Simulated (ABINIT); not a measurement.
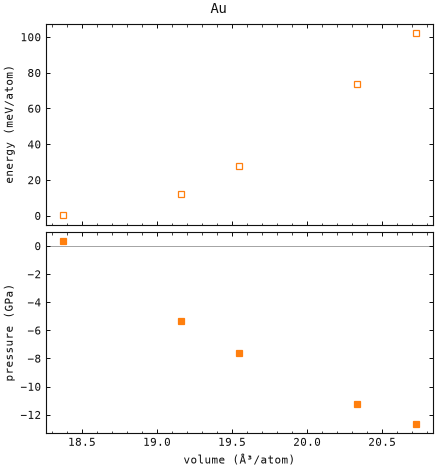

Plotted: energy and pressure against volume for Au, space group P-1 (No. 2).

Structure:
```xyz
2
Lattice="2.8155 0.0000 0.0000 -0.0130 2.8202 0.0000 -1.1379 -1.1854 4.9240" Properties=species:S:1:pos:R:3 pbc="T T T"
Au    1.5740    1.5533    1.3495
Au    0.0907    0.0815    3.5746
```

How it was computed, with ABINIT 10.8.3: plane-wave DFT, no spin polarisation; energies at scaled volumes of the given cell, shape and fractions fixed, counted from the fit's minimum, third-order Birch-Murnaghan fit. Level: PBEsol.

k mesh 10×10×6; occupations Fermi–Dirac; smearing width 0.05 eV; potentials JTH PAW PBE v2.0; wave cutoff 544.2 eV; program settings ecut fine grid 1088.46 eV.

The points at volume 18.77 Å³/atom and 19.94 Å³/atom are left out of the plot. What values does the calculation give there?

| volume (Å³/atom) | energy (meV/atom) | pressure (GPa) |
| --- | --- | --- |
| 18.77 | 3 | −2.73 |
| 19.94 | 48 | −9.56 |

Note: the fit and the printed pressures may not fully agree, or the minimum may lie near the end of the range; pressures at fixed basis lie under the slope of the energies; spin-orbit coupling left out, heavy elements; the atomic fractions, and in a volume scan the shape, are frozen while scaling, which makes layered, chain and framework solids too stiff.

Timing: the PBEsol equation of state behind this (2 atoms in its input) took 20 min of wall time on one thread of Arm Neoverse V1. The command was `abinit run.abi > log 2>&1`. The host was shared, so the time is rough.
